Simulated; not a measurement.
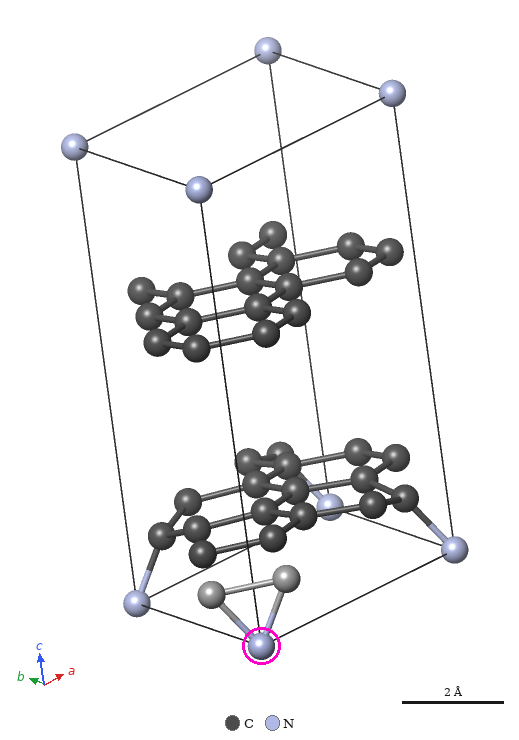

Structure drawing (ball-and-stick), viewed slightly off an axis. The simulation cell is outlined; an atom on or near a face, edge or corner is repeated at each equivalent position. The neighbours of the ringed atom that lie outside the box are added in fainter colours.

Unit-cell dimensions: a = 6.53 Å, b = 6.53 Å, c = 9.37 Å, α = 69.61°, β = 69.61°, γ = 60.00°.

Bonds shown: C–C up to 1.76 Å, C–N up to 1.71 Å (cut-off distances).

The composition is C28N.

What is the topology of the bonding, in broad terms?

The contacts within bonding distance build C and C14N layers parallel to (001).

What is the environment of the ringed atom?

It is the only nitrogen atom in the cell, bonded to two C in a bent arrangement at about 1.5 Å.

The starting point was a structure listed in the Materials Project, repeated into a supercell with a point defect put in. Later steps of the study changed the cell or its atoms. It went into a calculation with the program.

Time and hardware: a run of the PBE path search behind this (29 atoms in its input) took 54 min of wall time on 4 threads of Arm Neoverse V1, with a peak memory of 4.1 GiB. The host was shared, and the program was a development build.
